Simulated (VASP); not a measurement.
```yaml
crystal:
  lattice:
    - [3.08092, 0.00000, 0.00000]
    - [0.00000, 3.08092, 0.00000]
    - [0.00000, 0.00000, 3.08092]
  atoms:
    - { symbol: Ti, position: [0.50000, 0.50000, 0.50000] }
    - { symbol: Os, position: [0.00000, 0.00000, 0.00000] }
```

Space group Pm-3m.

Theory: VASP 6.6.1, Kohn-Sham DFT of a periodic cell, r2SCAN, VASP PAW PBE potentials, recommended.

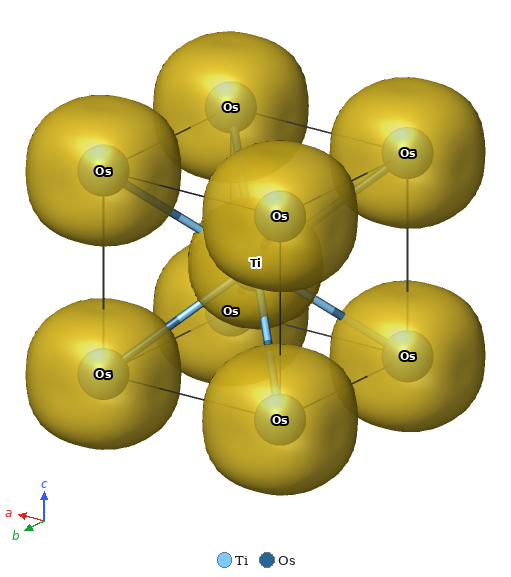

TiOs. Isosurface of the valence electron density at 0.5 e/Å³ (yellow), seen at an oblique angle. Sticks mark near contacts.

### How is the density connected at this value?

At this value the density breaks into separate islands; it holds about 70 % of the electrons treated as valence. It bridges none of the near contacts. It is pinched off along the sampled Ti–Os (2.67 Å) contacts. On the grid the lowest density along these lines, outside the cores, is 0.34 e/Å³ (Ti–Os, 2.67 Å).

Timing: the r2SCAN single point behind this (2 atoms in its input) took 2 min on one MPI rank of AMD EPYC 9R14 (Zen 4). Command: `mpirun -np 1 vasp_std > vasp.out`. The host was shared with other jobs, which can slow a run.
